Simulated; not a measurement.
## Electronic structure of CsSrB3H12 in real space

```yaml
crystal:
  lattice:
    - [8.37824, 0.00000, 0.00000]
    - [0.00000, 8.40765, 0.00000]
    - [0.00000, 0.00000, 6.21185]
  atoms:
    - { symbol: Cs, position: [0.00000, 0.50000, 0.48915] }
    - { symbol: Cs, position: [0.50000, 0.00000, 0.51085] }
    - { symbol: Sr, position: [0.50000, 0.50000, 0.01509] }
    - { symbol: Sr, position: [0.00000, 0.00000, 0.98491] }
    - { symbol: B, position: [0.20243, 0.30294, 0.99139] }
    - { symbol: B, position: [0.79757, 0.69706, 0.99139] }
    - { symbol: B, position: [0.29757, 0.80294, 0.00861] }
    - { symbol: B, position: [0.70243, 0.19706, 0.00861] }
    - { symbol: B, position: [0.00000, 0.00000, 0.48422] }
    - { symbol: B, position: [0.50000, 0.50000, 0.51578] }
    - { symbol: H, position: [0.19491, 0.44690, 0.96074] }
    - { symbol: H, position: [0.80509, 0.55310, 0.96074] }
    - { symbol: H, position: [0.30509, 0.94690, 0.03926] }
    - { symbol: H, position: [0.69491, 0.05310, 0.03926] }
    - { symbol: H, position: [0.34056, 0.25524, 0.01250] }
    - { symbol: H, position: [0.65944, 0.74476, 0.01250] }
    - { symbol: H, position: [0.15944, 0.75524, 0.98750] }
    - { symbol: H, position: [0.84056, 0.24476, 0.98750] }
    - { symbol: H, position: [0.12554, 0.26755, 0.15223] }
    - { symbol: H, position: [0.87446, 0.73245, 0.15223] }
    - { symbol: H, position: [0.37446, 0.76755, 0.84777] }
    - { symbol: H, position: [0.62554, 0.23245, 0.84777] }
    - { symbol: H, position: [0.14858, 0.23699, 0.83184] }
    - { symbol: H, position: [0.85142, 0.76301, 0.83184] }
    - { symbol: H, position: [0.35142, 0.73699, 0.16816] }
    - { symbol: H, position: [0.64858, 0.26301, 0.16816] }
    - { symbol: H, position: [0.89510, 0.06180, 0.37412] }
    - { symbol: H, position: [0.10490, 0.93820, 0.37412] }
    - { symbol: H, position: [0.60489, 0.56180, 0.62587] }
    - { symbol: H, position: [0.39510, 0.43820, 0.62587] }
    - { symbol: H, position: [0.06122, 0.10395, 0.59544] }
    - { symbol: H, position: [0.93878, 0.89605, 0.59544] }
    - { symbol: H, position: [0.43878, 0.60395, 0.40456] }
    - { symbol: H, position: [0.56122, 0.39605, 0.40456] }
```

Space group P2₁2₁2; a cell that goes back to a database of computed crystals (as listed there, or changed since), not necessarily the ambient phase.

The calculation used DFT, PBE, plane-wave PAW, default files, scalar-relativistic.

In a PAW calculation such maps are meaningful between the atoms, not at the nuclei.

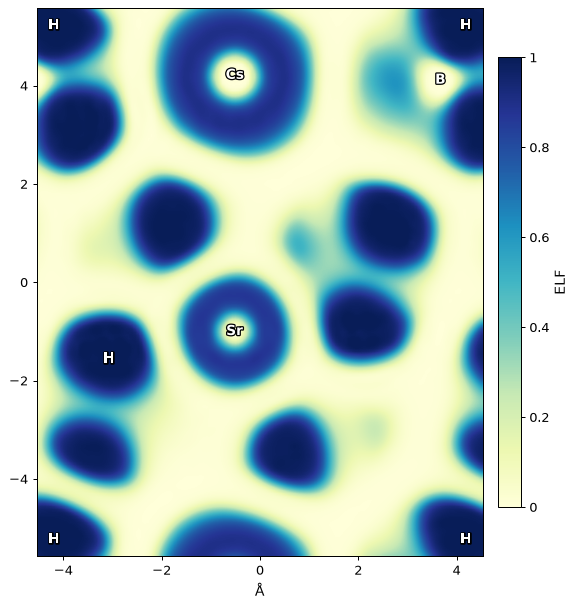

Figure 1. ELF on the (011̄) plane of the conventional cell.

Interpret the plot.

Answer.
- Atoms in the plane: Cs, Sr, B and H.
- Atoms just off the plane (H, 0.3 Å away) can leave unmarked features too.
- B–H (1.23 Å): the ELF climbs to about 1 towards the hydrogen, as it does in any bond to H: a covalent bond by its length.
- Sr–H (2.62 Å): the ELF climbs to about 1 towards the hydrogen.
- The features right at Cs and Sr lie inside the PAW spheres, where the map follows smoothed inner orbitals and isn't to be read closely.

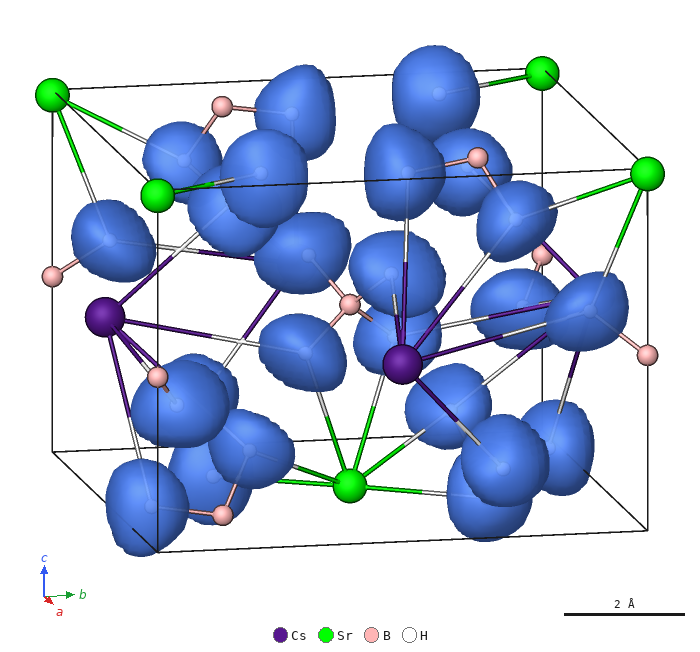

Figure 2. Isosurface of the electron localisation function at 0.9 (blue), seen slightly off an axis. Core shells and regions of very low density are left out. Sticks mark near contacts.

Describe the localisation domains.

Answer. At this value the surface marks out 24 regions around hydrogen nuclei, counted in one cell of 34 atoms. Any copies at cell faces, edges or corners count once. Along the contacts the grid gives the following. B–H (1.22 Å): the ELF climbs to about 1 towards the hydrogen: a covalent bond by its length. Sr–H (2.45 Å): the ELF climbs to about 1 towards the hydrogen.

Does the calculation give a band gap?

Answer. It is gapped, with a Kohn–Sham gap of 5.3 eV at the computed k-points, an upper bound to the gap of this method.

Cost: the run behind this (34 atoms in its input) needed 2.8 min (wall time) on one thread of Arm Neoverse V1. The command was `dft run input.yaml --threads 1 --pin off --max-ram 2560MiB --backend cpu --events-out ev --progress --plain --runs-dir out`. The host was shared, so the time is rough. The program was a development build.
